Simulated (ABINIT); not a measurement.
**Run report: HgS, geometry relaxation (part 1 of 2)**

The run: geometry relaxation of HgS (F-43m, 2 atoms in the cell). Method and program: Kohn-Sham DFT of a periodic cell, LDA, JTH PAW LDA v2.0, no spin polarisation (ABINIT 10.8.3).

The structure derives from an entry of the Crystallography Open Database.

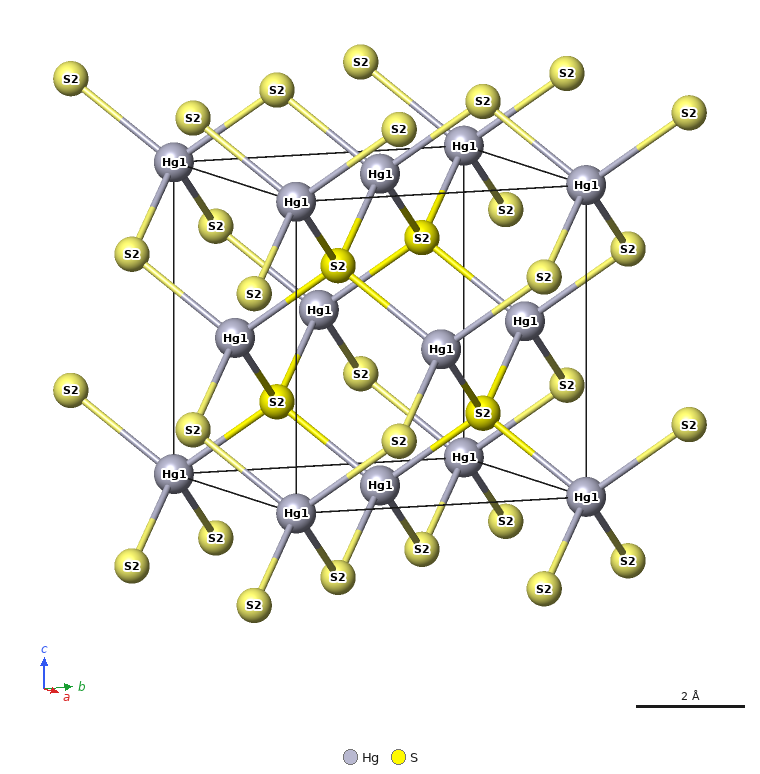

Figure 1. The structure as given in the input (ball-and-stick view of the cell 4 times as large as that of the calculation, set on its symmetry axes, seen slightly off an axis; neighbours outside the cell are drawn fainter; atoms are numbered from 1 in the order of the input). Near neighbours in the crystal (not all of them lie inside the picture): Hg has 4 S at 2.53 Å; S has 4 Hg at 2.53 Å.

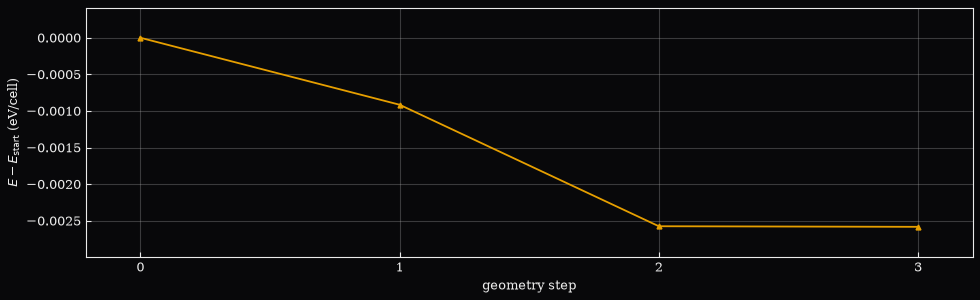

Figure 2. Progress of the relaxation, step by step (steps are counted from 0).

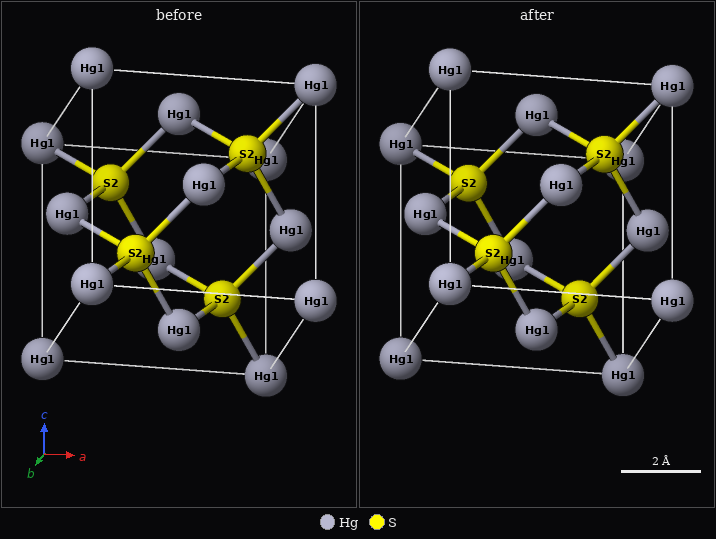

Figure 3. Before (left) and after (right) the relaxation, at one scale (ball-and-stick view of the cell 4 times as large as that of the calculation, set on its symmetry axes, seen at an oblique angle). The atoms keep their places relative to the cell (all moves are under 0.005 Å). The drawn cell changes as follows: a = b = c 5.852 → 5.821 Å (−0.5 %); the volume changes by −1.6 %. Among the contacts that change: Hg1–S2 2.534 → 2.521 Å. The space group stays F-43m (No. 216). Over 3 geometry steps the energy falls by 2.6 meV per cell of the calculation. All forces vanish by symmetry, so only the cell relaxes. (Atoms are counted from 1 in the order of the input.)

The input that produced these results follows, with the program's output.

### Input
```
# Pseudopotentials
pp_dirpath "./"
pseudos "Hg.LDA_PW-JTH.xml, S.LDA_PW-JTH.xml"

# Structure
acell 3*1.0 Angstrom
rprim
     0.0000000000     2.9258500000     2.9258500000
     2.9258500000     0.0000000000     2.9258500000
     2.9258500000     2.9258500000     0.0000000000
ntypat 2
znucl 80 16
natom 2
typat 1 2
chkprim 0
chksymtnons 0
tolsym 1.0e-6
xred
            0.0            0.0            0.0
            3/4            3/4            3/4

# Plane-wave basis
ecut 544.227725 eV
pawecutdg 40.0
ecutsm 0.5

# k points
kptopt 1
ngkpt 6 6 6
nshiftk 1
shiftk 0.0 0.0 0.0

# Exchange and correlation
ixc 7

# Bands and occupations
nband 13
occopt 3
tsmear 0.00183747

# SCF cycle
nstep 80
tolvrs 1.0e-10

# Output
iomode 3
prteig 0
prtebands 0
prtwf 0
prtden 0

# Relaxation
ionmov 2
optcell 2
ntime 50
tolmxf 2.0e-5
dilatmx 1.08
```

Command:
```bash
abinit run.abi > log 2>&1
```

### The program's output
```
.Version 10.8.3 of ABINIT
 Symmetries : space group F-4 3 m (#216); Bravais cF (face-center cubic)
================================================================================
 Values of the parameters that define the memory need of the present run
     intxc =       0    ionmov =       2      iscf =      17    lmnmax =      18
     lnmax =       6     mgfft =      36  mpssoang =       3    mqgrid =    3001
     natom =       2  nloc_mem =       2    nspden =       1   nspinor =       1
    nsppol =       1      nsym =      24    n1xccc =       1    ntypat =       2
    occopt =       3   xclevel =       1
       mpw =        1853          nfft =       46656          nkpt =          16
 PAW method is used; the additional fine FFT grid is defined by:
   mgfftf=        50    nfftf =    125000
================================================================================
================================================================================

--------------------------------------------------------------------------------
------------- Echo of variables that govern the present computation ------------
--------------------------------------------------------------------------------
 -outvars: echo values of preprocessed input variables --------
            acell      1.8897261259E+00  1.8897261259E+00  1.8897261259E+00 Bohr
              amu      2.00590000E+02  3.20660000E+01
          chkprim           0
      chksymtnons           0
          dilatmx      1.08000000E+00
             ecut      2.00000000E+01 Hartree
           ecutsm      5.00000000E-01 Hartree
           ionmov           2
              ixc           7
         kptrlatt        6    0    0      0    6    0      0    0    6
          kptrlen      4.69155890E+01
            natom           2
            nband          13
            ngfft          36      36      36
          ngfftdg          50      50      50
             nkpt          16
            nstep          80
             nsym          24
            ntime          50
           ntypat           2
           occopt           3
          optcell           2
        pawecutdg      4.00000000E+01 Hartree
           prtden           0
        prtebands           0
           prteig           0
            prtwf           0
            rprim      0.0000000000E+00  2.9258500000E+00  2.9258500000E+00
                       2.9258500000E+00  0.0000000000E+00  2.9258500000E+00
                       2.9258500000E+00  2.9258500000E+00  0.0000000000E+00
          spgroup         216
           tolmxf      2.00000000E-05
           tolsym      1.00000000E-06
           tolvrs      1.00000000E-10
           tsmear      1.83747000E-03 Hartree
            typat      1  2
           useylm           1
           xangst      0.0000000000E+00  0.0000000000E+00  0.0000000000E+00
                       4.3887750000E+00  4.3887750000E+00  4.3887750000E+00
            xcart      0.0000000000E+00  0.0000000000E+00  0.0000000000E+00
                       8.2935827782E+00  8.2935827782E+00  8.2935827782E+00
             xred      0.0000000000E+00  0.0000000000E+00  0.0000000000E+00
                       7.5000000000E-01  7.5000000000E-01  7.5000000000E-01
            znucl       80.00000   16.00000

================================================================================

 chkinp: Checking input parameters for consistency.

================================================================================
== DATASET  1 ==================================================================

--- !DatasetInfo
iteration_state: {dtset: 1, }
dimensions: {natom: 2, nkpt: 16, mband: 13, nsppol: 1, nspinor: 1, nspden: 1, mpw: 1853, }
cutoff_energies: {ecut:  20.0, pawecutdg:  40.0, }
electrons: {nelect:   1.80000000E+01, charge:   0.00000000E+00, occopt:   3.00000000E+00, tsmear:   1.83747000E-03, }
meta: {optdriver: 0, ionmov: 2, optcell: 2, iscf: 17, paral_kgb: 0, }
...

 Exchange-correlation functional for the present dataset will be:
  LDA: Perdew-Wang 92 LSD fit to Ceperley-Alder data - ixc=7
  J.P.Perdew and Y.Wang, PRB 45, 13244 (1992)

 Real(R)+Recip(G) space primitive vectors, cartesian coordinates (Bohr,Bohr^-1):
 R(1)=  0.0000000  5.5290552  5.5290552  G(1)= -0.0904314  0.0904314  0.0904314
 R(2)=  5.5290552  0.0000000  5.5290552  G(2)=  0.0904314 -0.0904314  0.0904314
 R(3)=  5.5290552  5.5290552  0.0000000  G(3)=  0.0904314  0.0904314 -0.0904314
 Unit cell volume ucvol=  3.3805142E+02 bohr^3
 Angles (23,13,12)=  6.00000000E+01  6.00000000E+01  6.00000000E+01 degrees

 Coarse grid specifications (used for wave-functions):

 getcut: wavevector=  0.0000  0.0000  0.0000  ngfft=  36  36  36
         ecut(hartree)=     23.328   => boxcut(ratio)=   2.11755

 Fine grid specifications (used for densities):

 getcut: wavevector=  0.0000  0.0000  0.0000  ngfft=  50  50  50
         ecut(hartree)=     46.656   => boxcut(ratio)=   2.08046

--- Pseudopotential description ------------------------------------------------
- pspini: atom type   1  psp file is ./Hg.LDA_PW-JTH.xml
 Pseudopotential format is: paw10
 basis_size (lnmax)=  6 (lmn_size= 18), orbitals=   0   0   1   1   2   2
 Spheres core radius: rc_sph= 2.40020299
 Shapefunction is SIN type: shapef(r)=[sin(pi*r/rshp)/(pi*r/rshp)]**2
 Radius for shape functions =  2.25617906
 Compensation charge density is not taken into account in XC energy/potential

- pspini: atom type   2  psp file is ./S.LDA_PW-JTH.xml
 Pseudopotential format is: paw10
 basis_size (lnmax)=  4 (lmn_size=  8), orbitals=   0   0   1   1
 Spheres core radius: rc_sph= 1.90380259
 Shapefunction is SIN type: shapef(r)=[sin(pi*r/rshp)/(pi*r/rshp)]**2
 Radius for shape functions =  1.40128485
 Compensation charge density is not taken into account in XC energy/potential

   8.00075118E+02                                ecore*ucvol(ha*bohr**3)
--------------------------------------------------------------------------------

================================================================================

=== [ionmov= 2] Broyden-Fletcher-Goldfarb-Shanno method (forces)
================================================================================

--- Iteration: ( 1/50) Internal Cycle: (1/1)
--------------------------------------------------------------------------------

---SELF-CONSISTENT-FIELD CONVERGENCE--------------------------------------------

--- !BeginCycle
iteration_state: {dtset: 1, itime: 1, icycle: 1, }
solver: {iscf: 17, nstep: 80, nline: 4, wfoptalg: 10, }
tolerances: {tolvrs: 1.00E-10, }
...

     iter   Etot(hartree)      deltaE(h)  residm     nres2
 ETOT  1  -52.645537630075    -5.265E+01 1.049E-01 1.411E+01
 ETOT  2  -52.821962980076    -1.764E-01 5.287E-03 1.555E+01
 ETOT  3  -52.774565548921     4.740E-02 1.311E-02 6.089E+00
 ETOT  4  -52.763290834087     1.127E-02 5.489E-03 1.774E-01
 ETOT  5  -52.770166244692    -6.875E-03 1.183E-03 1.363E+00
 ETOT  6  -52.769147555276     1.019E-03 2.130E-04 8.563E-01
 ETOT  7  -52.767633295697     1.514E-03 1.656E-04 3.664E-02
 ETOT  8  -52.767944228466    -3.109E-04 1.039E-04 3.824E-02
 ETOT  9  -52.768157907150    -2.137E-04 3.113E-05 9.812E-02
 ETOT 10  -52.768038684588     1.192E-04 2.335E-05 4.444E-02
 ETOT 11  -52.767984379394     5.431E-05 1.930E-05 3.320E-03
 ETOT 12  -52.768045570415    -6.119E-05 7.996E-06 2.831E-02
 ETOT 13  -52.767997044950     4.853E-05 4.575E-06 6.403E-03
 ETOT 14  -52.767994822225     2.223E-06 2.702E-06 3.330E-03
 ETOT 15  -52.767994420068     4.022E-07 1.733E-06 2.222E-03
 ETOT 16  -52.767994015798     4.043E-07 7.990E-07 1.841E-03
 ETOT 17  -52.767992835846     1.180E-06 6.047E-07 1.100E-03
 ETOT 18  -52.767992703801     1.320E-07 2.802E-07 7.768E-04
 ETOT 19  -52.767992182382     5.214E-07 2.149E-07 5.067E-04
 ETOT 20  -52.767991225632     9.568E-07 1.607E-07 5.942E-06
 ETOT 21  -52.767991616421    -3.908E-07 1.039E-07 9.909E-05
 ETOT 22  -52.767991466917     1.495E-07 3.113E-08 2.574E-05
 ETOT 23  -52.767991435817     3.110E-08 2.957E-08 2.752E-06
 ETOT 24  -52.767991450167    -1.435E-08 1.081E-08 2.595E-06
 ETOT 25  -52.767991452599    -2.432E-09 9.812E-09 2.631E-06
 ETOT 26  -52.767991447532     5.067E-09 4.315E-09 7.247E-08
 ETOT 27  -52.767991466923    -1.939E-08 3.560E-09 1.089E-05
 ETOT 28  -52.767991459010     7.913E-09 6.417E-09 6.403E-06
 ETOT 29  -52.767991448884     1.013E-08 9.385E-10 7.682E-07
 ETOT 30  -52.767991448609     2.747E-10 8.116E-10 2.036E-07
 ETOT 31  -52.767991448410     1.988E-10 3.385E-10 3.393E-08
 ETOT 32  -52.767991448753    -3.434E-10 1.637E-10 9.088E-08
 ETOT 33  -52.767991448657     9.652E-11 1.105E-10 6.094E-08
 ETOT 34  -52.767991448635     2.242E-11 5.284E-11 4.435E-08
 ETOT 35  -52.767991448575     5.985E-11 2.774E-11 1.339E-08
 ETOT 36  -52.767991448550     2.427E-11 1.169E-11 2.340E-10
 ETOT 37  -52.767991448567    -1.619E-11 5.595E-12 1.851E-09
 ETOT 38  -52.767991448563     3.368E-12 3.116E-12 8.521E-12

 At SCF step   38       nres2   =  8.52E-12 < tolvrs=  1.00E-10 =>converged.

 Cartesian components of stress tensor (hartree/bohr^3)
  sigma(1 1)=  3.49248459E-05  sigma(3 2)=  0.00000000E+00
  sigma(2 2)=  3.49248459E-05  sigma(3 1)=  0.00000000E+00
  sigma(3 3)=  3.49248459E-05  sigma(2 1)=  0.00000000E+00

--- !ResultsGS
iteration_state: {dtset: 1, itime: 1, icycle: 1, }
comment   : Summary of ground state results
lattice_vectors:
- [  0.0000000,   5.5290552,   5.5290552, ]
- [  5.5290552,   0.0000000,   5.5290552, ]
- [  5.5290552,   5.5290552,   0.0000000, ]
lattice_lengths: [   7.81926,    7.81926,    7.81926, ]
lattice_angles: [ 60.000,  60.000,  60.000, ] # degrees, (23, 13, 12)
lattice_volume:   3.3805142E+02
convergence: {deltae:  3.368E-12, res2:  8.521E-12, residm:  3.116E-12, diffor: null, }
etotal    :  -5.27679914E+01
entropy   :   0.00000000E+00
fermie    :   1.17076077E-01
cartesian_stress_tensor: # hartree/bohr^3
- [  3.49248459E-05,   0.00000000E+00,   0.00000000E+00, ]
- [  0.00000000E+00,   3.49248459E-05,   0.00000000E+00, ]
- [  0.00000000E+00,   0.00000000E+00,   3.49248459E-05, ]
pressure_GPa:  -1.0275E+00
xred      :
- [  0.0000E+00,   0.0000E+00,   0.0000E+00, Hg]
- [  7.5000E-01,   7.5000E-01,   7.5000E-01,  S]
cartesian_forces: # hartree/bohr
- [  6.24205465E-32,   6.24205465E-32,  -6.24205465E-32, ]
- [ -6.24205465E-32,  -6.24205465E-32,   6.24205465E-32, ]
force_length_stats: {min:   1.08115558E-31, max:   1.08115558E-31, mean:   1.08115558E-31, }
...

 Integrated electronic density in atomic spheres:
 ------------------------------------------------
 Atom  Sphere_radius  Integrated_density
    1        2.40020          9.97321649
    2        1.90380          3.50032779

---OUTPUT-----------------------------------------------------------------------

 Cartesian coordinates (xcart) [bohr]
  0.00000000000000E+00  0.00000000000000E+00  0.00000000000000E+00
  8.29358277823093E+00  8.29358277823093E+00  8.29358277823093E+00
 Reduced coordinates (xred)
  0.00000000000000E+00  0.00000000000000E+00  0.00000000000000E+00
  7.50000000000000E-01  7.50000000000000E-01  7.50000000000000E-01
 Cartesian forces (fcart) [Ha/bohr]; max,rms= 6.24205E-32 6.24205E-32 (free atoms)
  6.24205464507000E-32  6.24205464507000E-32 -6.24205464507000E-32
 -6.24205464507000E-32 -6.24205464507000E-32  6.24205464507000E-32
 Gradient of E wrt nuclear positions in reduced coordinates (gred)
  6.25348189840904E-48  6.25348189840904E-48 -6.90253292068385E-31
 -6.25348189840904E-48 -6.25348189840904E-48  6.90253292068385E-31
 Scale of Primitive Cell (acell) [bohr]
  1.88972612590778E+00  1.88972612590778E+00  1.88972612590778E+00
 Real space primitive translations (rprimd) [bohr]
  0.00000000000000E+00  5.52905518548728E+00  5.52905518548728E+00
  5.52905518548728E+00  0.00000000000000E+00  5.52905518548728E+00
  5.52905518548728E+00  5.52905518548728E+00  0.00000000000000E+00
 Unitary Cell Volume (ucvol) [Bohr^3]=  3.38051423948460E+02
 Angles (23,13,12)= [degrees]
  6.00000000000000E+01  6.00000000000000E+01  6.00000000000000E+01
 Lengths [Bohr]
  7.81926483042541E+00  7.81926483042541E+00  7.81926483042541E+00
 Stress tensor in cartesian coordinates (strten) [Ha/bohr^3]
  3.49248458658344E-05  0.00000000000000E+00  0.00000000000000E+00
  0.00000000000000E+00  3.49248458658344E-05  0.00000000000000E+00
  0.00000000000000E+00  0.00000000000000E+00  3.49248458658344E-05
 Total energy (etotal) [Ha]= -5.27679914485633E+01

--- Iteration: ( 2/50) Internal Cycle: (1/1)
--------------------------------------------------------------------------------

---SELF-CONSISTENT-FIELD CONVERGENCE--------------------------------------------

--- !BeginCycle
iteration_state: {dtset: 1, itime: 2, icycle: 1, }
solver: {iscf: 17, nstep: 80, nline: 4, wfoptalg: 10, }
tolerances: {tolvrs: 1.00E-10, }
...

     iter   Etot(hartree)      deltaE(h)  residm     nres2
 ETOT  1  -52.768078148109    -5.277E+01 1.615E-06 1.365E-02
 ETOT  2  -52.768031431023     4.672E-05 2.107E-07 1.599E-03
 ETOT  3  -52.768024839543     6.591E-06 1.410E-07 2.792E-04
 ETOT  4  -52.768024951846    -1.123E-07 7.771E-08 1.580E-04
 ETOT  5  -52.768024929996     2.185E-08 1.115E-08 4.492E-05
 ETOT  6  -52.768025027418    -9.742E-08 1.872E-08 4.539E-06
 ETOT  7  -52.768025078445    -5.103E-08 2.732E-09 1.005E-05
 ETOT  8  -52.768025064347     1.410E-08 1.505E-09 3.164E-07
 ETOT  9  -52.768025067384    -3.037E-09 2.211E-10 1.739E-07
 ETOT 10  -52.768025067984    -5.995E-10 6.190E-11 3.268E-07
 ETOT 11  -52.768025067618     3.653E-10 2.163E-11 7.421E-08
 ETOT 12  -52.768025067593     2.565E-11 9.942E-12 1.190E-09
 ETOT 13  -52.768025067650    -5.697E-11 2.592E-12 1.208E-09
 ETOT 14  -52.768025067649     5.826E-13 3.055E-13 1.493E-10
 ETOT 15  -52.768025067651    -1.414E-12 5.922E-13 1.164E-09
 ETOT 16  -52.768025067649     1.407E-12 1.523E-13 4.191E-10
 ETOT 17  -52.768025067650    -4.050E-13 4.044E-14 2.579E-11

 At SCF step   17       nres2   =  2.58E-11 < tolvrs=  1.00E-10 =>converged.
```
